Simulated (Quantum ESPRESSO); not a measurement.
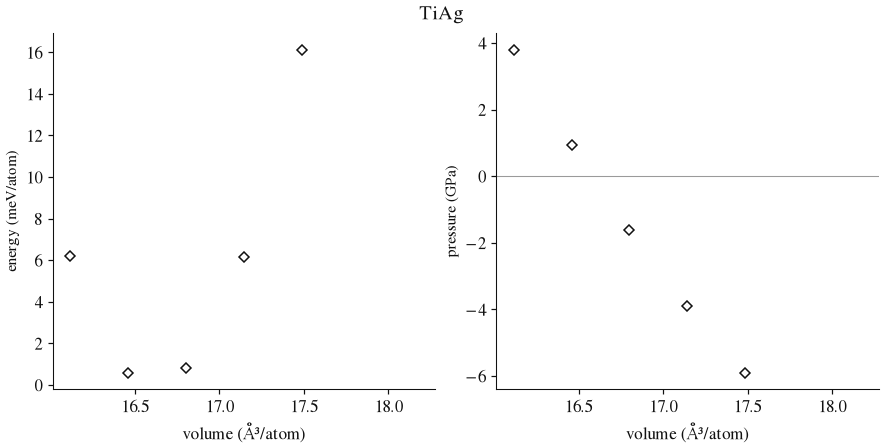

The figure shows the energy and pressure against volume for TiAg, space group P4/nmm (No. 129).

Structure:
```
Ag Ti
1.0
     2.90381    0.00000    0.00000
     0.00000    2.90381    0.00000
     0.00000    0.00000    8.13270
Ag Ti
2 2
Direct
  0.50000 0.00000 0.62675
  0.00000 0.50000 0.37325
  0.50000 0.00000 0.11651
  0.00000 0.50000 0.88349
```

How it was computed, with Quantum ESPRESSO 7.5: plane-wave DFT, no spin polarisation; energies at scaled volumes of the given cell, shape and fractions fixed, counted from the fit's minimum, third-order Birch-Murnaghan fit. Level: PBEsol.

- k mesh: 9×9×4
- occupations: Fermi–Dirac
- smearing width: 0.05 eV
- potentials: GBRV 1.5 PBEsol
- wave cutoff: 761.9 eV
- density cutoff: 6095 eV

The points at volume 17.83 Å³/atom and 18.17 Å³/atom are left out of the plot. What values does the calculation give there?

```tsv
volume (Å³/atom)	energy (meV/atom)	pressure (GPa)
17.83	30.17	-7.70
18.17	47.87	-9.29
```

Caveats: shape and atomic fractions are frozen while scaling, which makes layered, chain and framework solids too stiff.

Run time: the PBEsol equation of state behind this (4 atoms in its input) took 8.9 min (wall time) on 2 MPI ranks of Intel Xeon 6975P-C (Granite Rapids). Launch command: `OMP_NUM_THREADS=1 mpirun -n 2 pw.x -nk 2 -in pw.in > pw.out`. The host was shared, so the time is rough.
